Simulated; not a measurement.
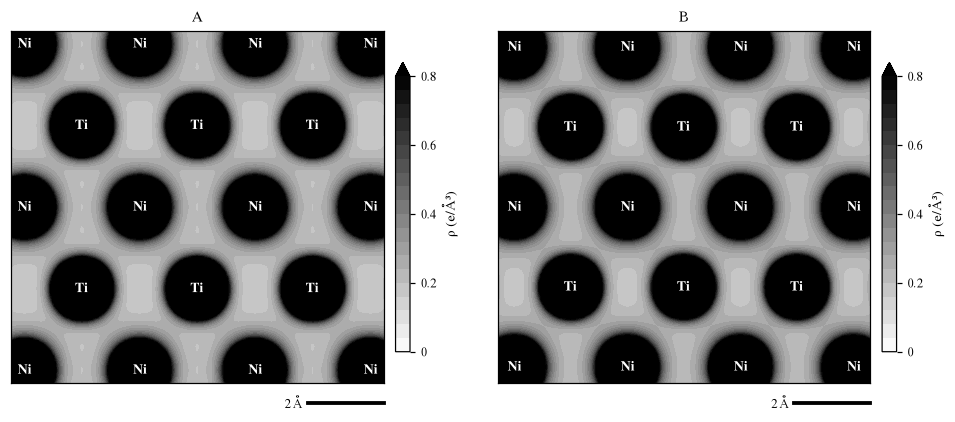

TiNi. The valence pseudo-density of two cells that differ in size, on the (101) plane of each (indices in the axes of the calculation cell), at one length scale and on one colour scale; one has 13.3 and the other 14.1 Å³ an atom.

Level of theory: Kohn-Sham DFT of a periodic cell, PBEsol, built-in PAW.

In a PAW calculation such maps are meaningful between the atoms, not at the nuclei.

The larger cell:

```yaml
crystal:
  lattice:
    - [3.04667, 0.00000, 0.00000]
    - [0.00000, 3.04667, 0.00000]
    - [0.00000, 0.00000, 3.04667]
  atoms:
    - { symbol: Ni, position: [0.00000, 0.00000, 0.00000] }
    - { symbol: Ti, position: [0.50000, 0.50000, 0.50000] }
```

The smaller cell: a = 2.988 Å, b = 2.988 Å, c = 2.988 Å, α = 90.00°, β = 90.00°, γ = 90.00°.

Question: Which panel shows the smaller cell, and what does the compression change?

Answer: Panel B is the smaller cell, by 6 % in volume. From the larger cell to the smaller, the shortest Ti–Ni contact goes from 2.64 to 2.59 Å, and the density at its midpoint from 0.26 to 0.28 e/Å³; the pressure goes from −11 to −3.1 GPa.

Timing: of two timed runs behind this (PBEsol single point; inputs of 2 atoms), the shorter took 2.1 s of wall time and the longer 2.3 s, on 2 threads of Intel Xeon Platinum 8488C (Sapphire Rapids). The hosts were shared, and the program was a development build.
